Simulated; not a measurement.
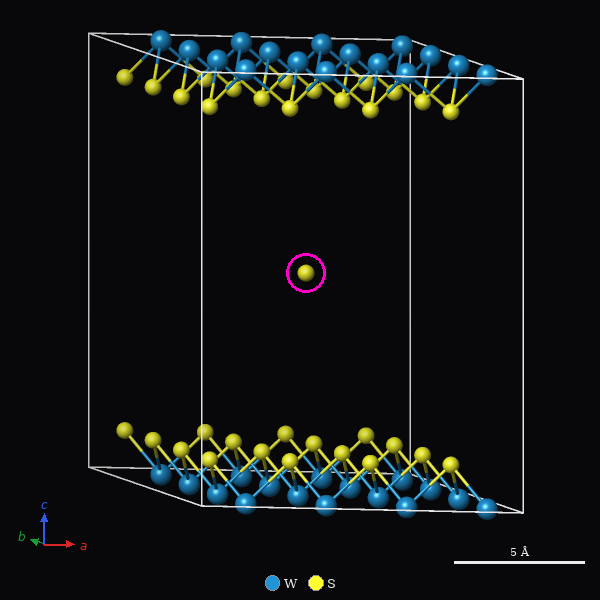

An orthographic ball-and-stick view of the structure, slightly off an axis. Atoms at the boundary of the supercell (the box) are drawn once for each face, edge or corner they touch. The host is WS₂, in a cell of 48 sites, and the cell is neutral. A ring marks the defect's site.

### What imperfection does the supercell contain?

An interstitial sulfur atom. It has no bonds drawn to it. Some metal-metal contacts may not be counted.

The atoms were relaxed in the host's cell with DFT PBE+D3(BJ), scalar-relativistic, plane waves, PAW.

The PBE+D3(BJ) relaxation behind this (49 atoms in its input) took 2.9 min of wall time on 4 threads of AMD EPYC 7B13 (Zen 3), with a peak memory of 8.2 GiB. The machine was shared, and the program was a development build.
